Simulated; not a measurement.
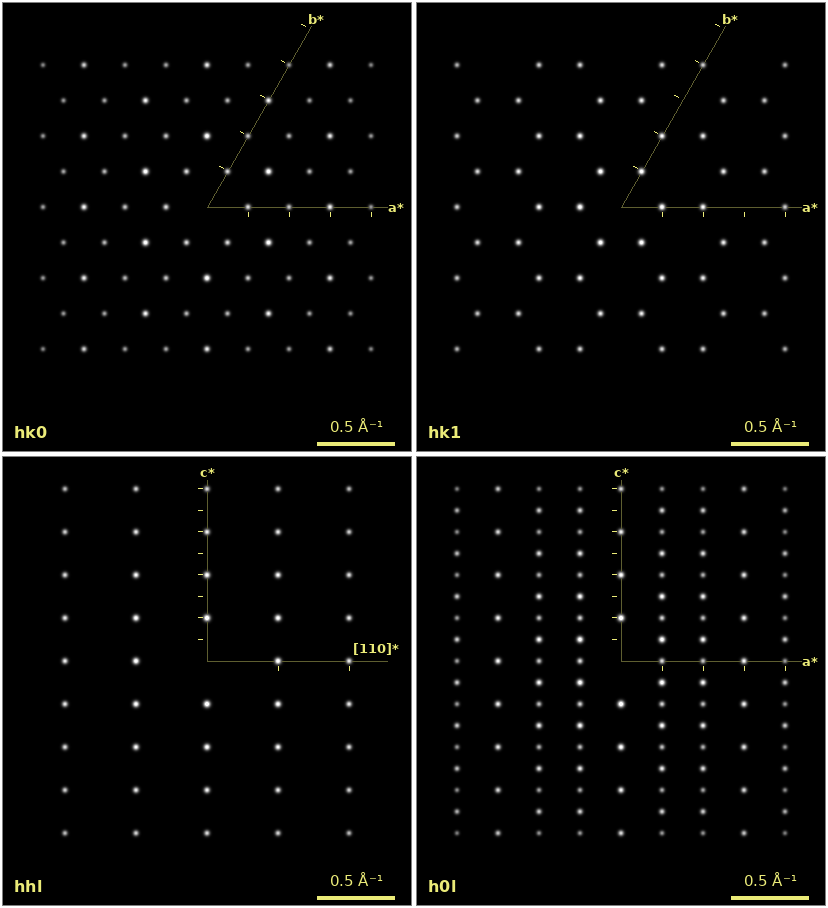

Four undistorted layers of reciprocal space, calculated for a single crystal (X-rays, kinematic |F|², B = 0.5 Å²). Tick marks count the reciprocal lattice steps of the conventional cell along each axis.

**What cell do the layers give?**

a* = 0.268, b* = 0.268, c* = 0.141 Å⁻¹, γ* = 60°; the cell is hexagonal with a = 4.31 Å, c = 7.11 Å (hexagonal axes).

**List the systematic absences.**

Reflections are present only under these conditions. hkl: no condition; hk0: no condition; h0l: no condition; hhl: l = 2n; 00l: l = 2n. The lattice is primitive (P). Further gaps, such as 3 0 1, 0 3 1, 3 0 3, come from atoms on special positions, not from the group's general conditions.

**Which space groups fit?**

The intensities have Laue symmetry 6/mmm (the hk0 layer shows 6mm, hk1 shows 6mm). With these conditions the candidates are P6_3mc (No. 186), P-62c (No. 190), P6_3/mmc (No. 194). Diffraction geometry alone does not choose among them; the structure has P6_3/mmc. The compound is Sr. Structure: the end point of a relaxation with DFT r2SCAN, scalar-relativistic, plane waves, PAW.

Time and hardware: the r2SCAN cell relaxation behind this (2 atoms in its input) took 70 s (wall time) on one thread (processor not recorded). The program was a development build.
